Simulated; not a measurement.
# Single-point calculation of In₂₇P₂₇N (part 1 of 2)

In₂₇P₂₇N (defect cell, 55 atoms in the cell), computed with DFT PBE, scalar-relativistic, plane waves, PAW, spin-polarised.

The structure derives from an entry of the Crystallography Open Database.

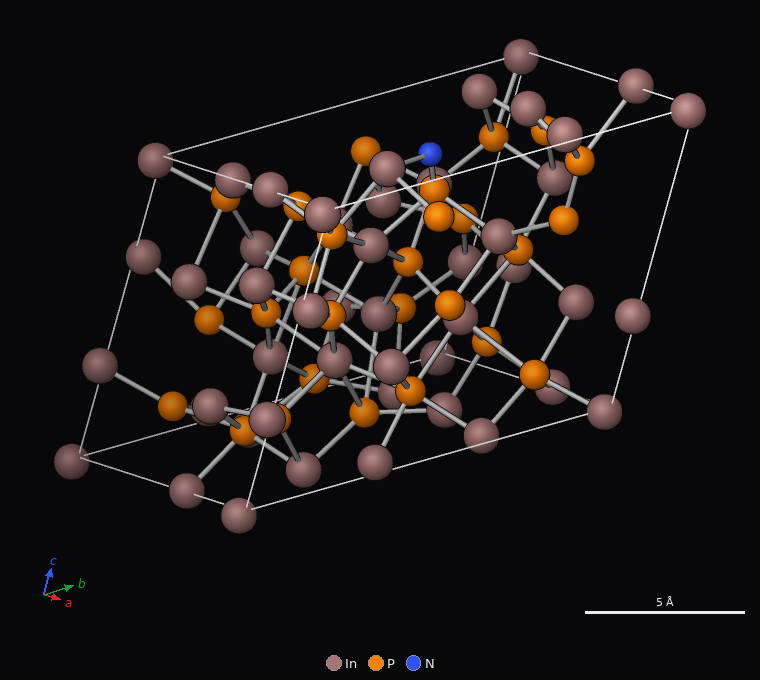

The structure (ball-and-stick view of the cell of the calculation, seen slightly off an axis).

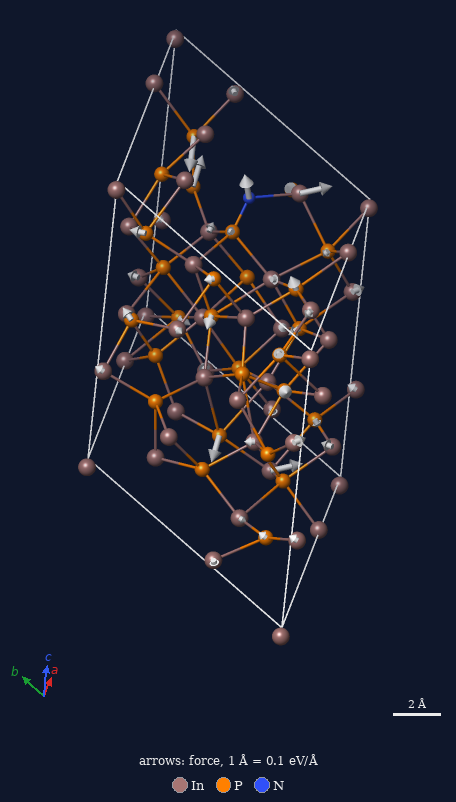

Forces on the atoms as white arrows (ball-and-stick view of the cell of the calculation, seen at an oblique angle); the smallest are left out. The largest act on P54 (0.16 eV/Å); P53 (0.15 eV/Å); In22 (0.15 eV/Å); N55 (0.13 eV/Å), among others. Atoms are counted from 1 in the order of the input and aren't labelled in the picture. 

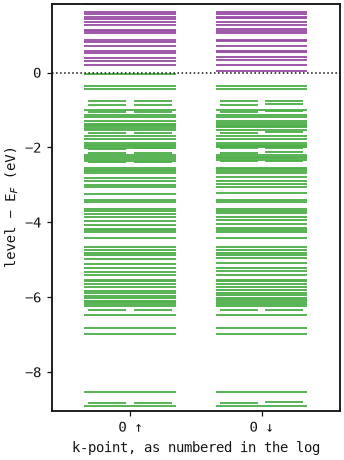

Kohn–Sham levels near the Fermi level (dotted) at the few k-points that the log prints; levels within 0.02 eV of each other stand side by side. Among these points the highest filled and lowest empty levels are 0.06 eV apart, which is the gap on the mesh.

The input and output of the run follow.

Input:
```yaml
crystal:
  lattice:
    - [0.0, 8.565, 8.565]
    - [8.565, 0.0, 8.565]
    - [8.565, 8.565, 0.0]
  atoms:
    - { symbol: In, position: [-0.0210980226, -0.0039230294, -0.0177491876] }
    - { symbol: In, position: [0.0241501308, -0.0235998168, 0.3156241054] }
    - { symbol: In, position: [-0.0095789961, 0.0339328067, 0.6511780922] }
    - { symbol: In, position: [-0.0163801765, 0.3538078108, 0.0363222168] }
    - { symbol: In, position: [-0.049299522, 0.3414492092, 0.3529997624] }
    - { symbol: In, position: [0.0530917583, 0.3322219429, 0.5888027997] }
    - { symbol: In, position: [-0.0681138845, 0.6757461324, 0.0050613357], spin: 0.02 }
    - { symbol: In, position: [0.0250481, 0.6342153262, 0.2868921913] }
    - { symbol: In, position: [0.0686779977, 0.65689792, 0.6376686535], spin: 0.01 }
    - { symbol: In, position: [0.2813841561, 0.078455265, -0.0565775724] }
    - { symbol: In, position: [0.3327345583, -0.0434722581, 0.3663819828] }
    - { symbol: In, position: [0.3541947834, -0.0063793646, 0.6475401957], spin: 0.01 }
    - { symbol: In, position: [0.3050411652, 0.3164091335, 0.0359705855] }
    - { symbol: In, position: [0.35816718, 0.2948729873, 0.2953460092] }
    - { symbol: In, position: [0.3331337071, 0.3910466925, 0.6959139872], spin: 0.01 }
    - { symbol: In, position: [0.2811573135, 0.7379577635, 0.0099507276] }
    - { symbol: In, position: [0.3810603281, 0.5677820223, 0.3478028631], spin: 0.01 }
    - { symbol: In, position: [0.3154552179, 0.66204331, 0.7332388306] }
    - { symbol: In, position: [0.641401448, 0.0036422356, 0.0013125176] }
    - { symbol: In, position: [0.6722120373, -0.0126485267, 0.2943517565], spin: 0.01 }
    - { symbol: In, position: [0.6280109958, 0.0489114359, 0.6659263317] }
    - { symbol: In, position: [0.7372405094, 0.2808492532, -0.0070998417] }
    - { symbol: In, position: [0.6613637338, 0.3241641306, 0.3284856656], spin: 0.01 }
    - { symbol: In, position: [0.6356230756, 0.3509501066, 0.6957823382] }
    - { symbol: In, position: [0.5933299061, 0.7280288219, 0.0123232398] }
    - { symbol: In, position: [0.6615854625, 0.6621442272, 0.3547261822] }
    - { symbol: In, position: [0.7077924092, 0.6847535372, 0.6242888811] }
    - { symbol: P, position: [0.1592372848, 0.1529018512, 0.1444835743] }
    - { symbol: P, position: [0.166591937, 0.1859924646, 0.4209723225] }
    - { symbol: P, position: [0.1040779124, 0.1673658808, 0.8240642231] }
    - { symbol: P, position: [0.2435764921, 0.5041678828, 0.1305026981] }
    - { symbol: P, position: [0.2730959737, 0.3689751664, 0.5411369838], spin: 0.01 }
    - { symbol: P, position: [0.1423069834, 0.5250943634, 0.8600406137], spin: 0.02 }
    - { symbol: P, position: [0.1690552549, 0.7441377675, 0.268951238] }
    - { symbol: P, position: [0.112833984, 0.8861767767, 0.5071513729], spin: 0.01 }
    - { symbol: P, position: [0.1750340536, 0.8754596609, 0.7925827375], spin: 0.02 }
    - { symbol: P, position: [0.5456530276, 0.1777001197, 0.1233970293], spin: 0.01 }
    - { symbol: P, position: [0.4466602945, 0.1979526568, 0.4906316189], spin: 0.01 }
    - { symbol: P, position: [0.4647850947, 0.1955518728, 0.8485808373] }
    - { symbol: P, position: [0.5685124655, 0.5055149141, 0.0750976446] }
    - { symbol: P, position: [0.4445724258, 0.5782642805, 0.5283437925] }
    - { symbol: P, position: [0.5481977863, 0.5414926932, 0.7980280718] }
    - { symbol: P, position: [0.5192907083, 0.837328504, 0.1876114513] }
    - { symbol: P, position: [0.5333951191, 0.8476571969, 0.491330998] }
    - { symbol: P, position: [0.4388728768, 0.8824279337, 0.8580380309] }
    - { symbol: P, position: [0.8187248165, 0.1133922027, 0.2349097439], spin: 0.01 }
    - { symbol: P, position: [0.7611715344, 0.2210017322, 0.5296678549], spin: 0.03 }
    - { symbol: P, position: [0.8062892897, 0.1332469866, 0.8376966152], spin: 0.01 }
    - { symbol: P, position: [0.8084456132, 0.4954964665, 0.1935400677], spin: 0.01 }
    - { symbol: P, position: [0.8608308721, 0.5122516484, 0.4824629617] }
    - { symbol: P, position: [0.9460965506, 0.3610378212, 0.84299707] }
    - { symbol: P, position: [0.8672327859, 0.8179380955, 0.1474317323], spin: 0.02 }
    - { symbol: P, position: [0.8166918819, 0.8052113907, 0.6552134564] }
    - { symbol: P, position: [0.7876082297, 0.8194060125, 0.8422840237] }
    - { symbol: "N", position: [0.5734963616, 0.4851816616, -0.0581863693], spin: 0.01 }
magnetization:
  spin_polarized: true
basis:
  ecutwfc: 420
  fft_grid_basis: typed
kpoints:
  mp_grid: { grid: [1, 1, 1] }
hamiltonian:
  xc: pbe
  pseudopotentials: { kind: paw }
scf:
  occupations: { method: gaussian, width: 0.05 }
  n_extra_bands: 20
output:
  forces: true
  stress: false
  eigenvalues: true
  bader: false
  write_density: false
  volumetric_format: npy
  populations: true
  band_densities:
    - { e_range: [-0.25, 0.25] }
    - { e_range: [-1.2, 0.0] }
    - { e_range: [0.0, 1.2] }
    - { e_range: [-0.47, -0.33] }
  dos:
    e_range: [-30, 8]
    de: 0.02
    method: { smearing: { sigma: 0.03, scheme: gaussian } }
    projected: { site_lists: { In: [In], "N": ["N"], P: [P] } }
checkpoint:
  read: start.run
  write: ck
  compress: false
  write_wavefunctions: false
  write_every: 100000
```

Launch command:
```bash
dft run input.yaml --threads 8 --pin off --max-ram 16384MiB --backend cpu --events-out ev --progress --plain --runs-dir out
```

Log:
```
Warning: the band count 266 (scf.n_extra_bands) hosts the net moment |M| = 0.2500 μB (N_el = 491) but caps the reachable moment at 2·n_bands − N_el = 41.0000 μB, below the 301 bands that the automatic rule leaves for it — a moment growing past the seed, or the majority channel's smearing tail, pins there with fewer empty majority states than that count leaves; raise or omit scf.n_extra_bands unless the cap is intended
Warning: checkpoint.read: spin seed differs: saved 4f6368e2f140…, current 4cbe768b28c4…; the loaded state replaces the seed-built initial guess (but the starting_ns of a DFT+U solve that opens without the state's occupation matrices), so the run may converge into the producing seed's basin, or, where the symmetry group that follows from this deck's starting moments and starting_ns does not hold the saved magnetisation, lose that magnetisation at its first build. Where atoms have moved since the state was saved, this difference can also decide whether moments are moved with them. A self-consistent run of this deck without the state starts from its starting moments and, under a DFT+U term, its starting_ns
scf.n_extra_bands = 20 over 246 filled bands (N_el = 491.0): the run solves 266 bands
Engine: dft, aarch64-unknown-linux-gnu
Pseudopotentials: kind: paw
Pseudopotential: In, paw, valence charge 13, recommended cutoff 420 eV (normal), In.paw
Pseudopotential: P, paw, valence charge 5, recommended cutoff 420 eV (normal), P.paw
Pseudopotential: N, paw, valence charge 5, recommended cutoff 420 eV (normal), N.paw
Functional definition: PBE
  parameter kappa = 0.804
  parameter beta = 0.06672455060314922
  exchange = pbe_x(kappa = kappa, mu = beta*pi^2/3)
  correlation = pbe_c(beta = beta)
Crystal: 55 atoms, lattice volume = 1256.644 Å³
Basis set: ecut = 420 eV, 24597 PW (Γ), exchange–correlation on 162×162×162 points (8 copies of the dense FFT grid, shifted against one another)
Bands: 266, of which v1, the nominal top of the filled ones, is band 246 counted from 1 (245 counted from 0)
Symmetry: 1 space group operations
Space group: P1 (ITA 1), of the structure as read, at distance tolerance 1.1e-4 Å
Magnetic group: BNS 1.1 (UNI 1), of the structure as read, at distance tolerance 1.1e-4 Å
k-points: 1
Non-local potential: In, projectors of the file, l = 0: 2, l = 1: 2, l = 2: 2, l = 3: 2
Non-local potential: P, projectors of the file, l = 0: 2, l = 1: 2, l = 2: 2
Non-local potential: N, projectors of the file, l = 0: 2, l = 1: 2, l = 2: 1
PAW form: soft (Blöchl's): semilocal exchange-correlation on the pseudo side does not see the compensation charge
PAW one-centre angular grid: In, 590 points (default); XC on 64 Gauss nodes
PAW one-centre angular grid: P, 110 points (default); XC on 64 Gauss nodes
PAW one-centre angular grid: N, 110 points (default); XC on 64 Gauss nodes
Initial density: read from a saved state, or passed on in memory by an earlier SCF of this step, an earlier step, the calling program or the single point that the run made first
Stability of the state it starts from, as read at its close in the collinear treatment: not read negative (Ritz values of 1 − χ₀K, real part plus size of imaginary part, from 0.087 to 0.12, by its mixing steps under no symmetry); its run was given moments
Starting moments: Σ|m| = 0.25 μB on 19 of 55 sites; this step starts from the density that it was given
Initial wavefunctions: pseudopotential atomic-orbital guess
Functional: x = pbe(κ = 0.804, μ = 0.2195149727645171), c = pbe(β = 0.06672455060314922)
iter 1 solved again at ethr=5.99e-7 eV; its pass at ethr=3.10e-3 eV (dr2=2.94e-3 eV) is discarded
```

Run time: the run behind this (55 atoms in its input, 3 SCF iterations) needed 47 s of wall time on 8 threads of Arm Neoverse N1, with a peak memory of 3.3 GiB. The machine was shared with other jobs. The program was a development build.
